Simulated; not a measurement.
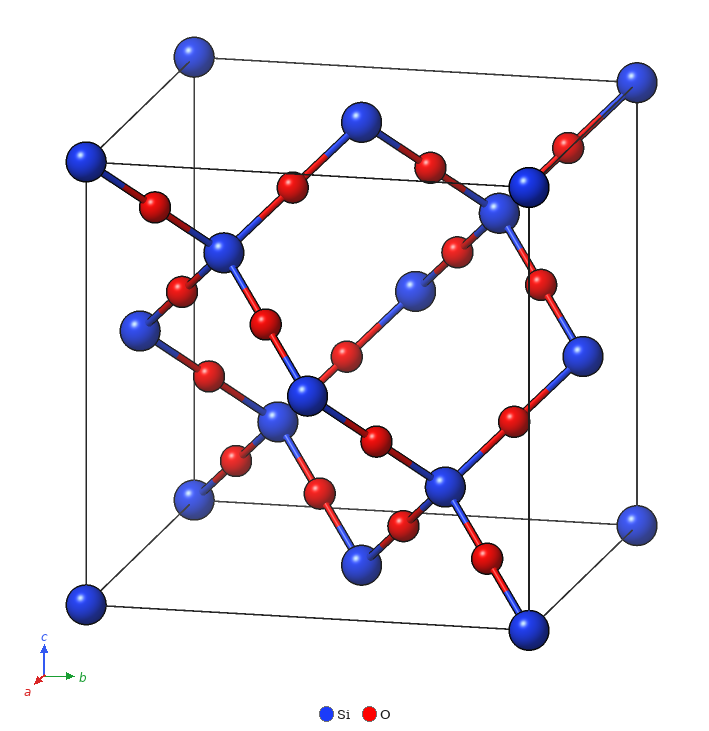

Ball-and-stick drawing of the structure, looking slightly off an axis. The box is the conventional unit cell; atoms on or close to its faces, edges and corners are drawn wherever they repeat.

Size of the cell: a = 7.461 Å, b = 7.461 Å, c = 7.461 Å, α = 90.00°, β = 90.00°, γ = 90.00°.

The bonds drawn are O–Si up to 2.05 Å (cut-off distances).

The composition is SiO2.

Q: To which lattice type does it belong?

A: Face-centred cubic.

Q: How is O coordinated?

A: Two Si in a linear arrangement at about 1.6 Å.

Q: Describe the environment of the Si atoms.

A: Four O in a tetrahedral arrangement at about 1.6 Å.

Q: What kind of network do the bonds form?

A: The bonds build a three-dimensional framework.

Its origin is a structure listed in the Materials Project. Earlier steps of the study may have refined or changed the cell and positions. A calculation with the program used it as input.

The PBE phonon run behind this took 9.3 s of wall time on 4 threads (processor not recorded). The program was a development build.
